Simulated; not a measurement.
System: ZnAu, space group Pm-3m (No. 221).

The given structure:
```
Zn Au
1.0
     3.14700    0.00000    0.00000
     0.00000    3.14700    0.00000
     0.00000    0.00000    3.14700
Zn Au
1 1
Direct
  0.50000 0.50000 0.50000
  0.00000 0.00000 0.00000
```

Input of one of the runs behind the figure:
```
crystal:
  lattice:
    - [3.147, 0.0, 0.0]
    - [0.0, 3.147, 0.0]
    - [0.0, 0.0, 3.147]
  atoms:
    - { symbol: Zn, position: [0.5, 0.5, 0.5] }
    - { symbol: Au, position: [0.0, 0.0, 0.0] }
kpoints:
  mp_grid: { grid: [12, 12, 12] }
  band_path:
    path:
      - [0.0, 0.0, 0.0]
      - [0.0, 0.5, 0.0]
      - [0.5, 0.5, 0.0]
      - [0.0, 0.0, 0.0]
      - [0.5, 0.5, 0.5]
      - [0.0, 0.5, 0.0]
      - [0.5, 0.5, 0.5]
      - [0.5, 0.5, 0.0]
    npoints: 8
scf:
  occupations: { method: fermi_dirac, width: 0.05 }
hamiltonian:
  xc: pbe
  pseudopotentials: { kind: all_electron, lapw: { basis_error: 0.0005 } }
output:
  forces: true
  stress: true
  eigenvalues: true
  fatbands: true
  populations: true
  dos: { projected: true, de: 0.2, e_range: [-14, 8] }
```

How it was computed, with an electronic-structure code: periodic Kohn-Sham DFT of a crystal at fixed atoms, scaled to the stated factor times the given cell; pressure positive in compression, energy less spherical unpolarised free atoms. Level: PBE, no spin-orbit coupling.

method all-electron LAPW; relativity scalar; k mesh 12×12×12; occupations Fermi–Dirac; smearing width 0.05 eV; basis error target 0.5 (meV/atom); nucleus Gaussian.

V(given) is 15.58 Å³/atom.

What does the calculation give for the energy less free atoms and pressure against V/V(given)? The V/V(given) takes the values 0.950, 0.975, 1.000, 1.025, 1.050.

The energy less free atoms falls from −2.3287 eV/atom at V/V(given) 0.950 to −2.3797 eV/atom at 1.050. The pressure falls from 13.3 GPa at V/V(given) 0.950 to −1.3 GPa at 1.050, and changes sign near 1.039. The volume at zero pressure from a fit of the pressures is 16.2 Å³/atom. The bulk modulus from that fit is 115 GPa.

```
V/V(given)  energy less free atoms (eV/atom)  pressure (GPa)
     0.950                           -2.3287            13.3
     0.975                           -2.3553             8.7
     1.000                           -2.3717             4.9
     1.025                           -2.3794             1.6
     1.050                           -2.3797            -1.3
```

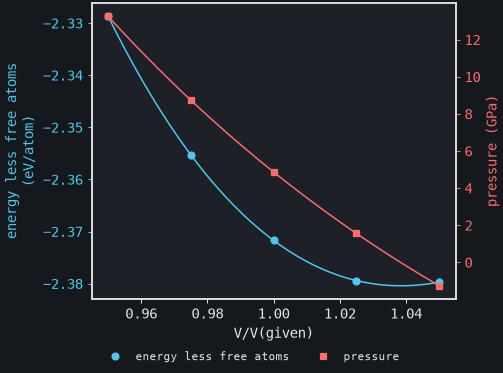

Caveats: no spin-orbit coupling on heavy atoms.

Cost: 5 timed runs behind this (inputs of 2 atoms) took 40 to 81 s of wall time each (median 50 s), on one thread (processor not recorded). The program was a development build.
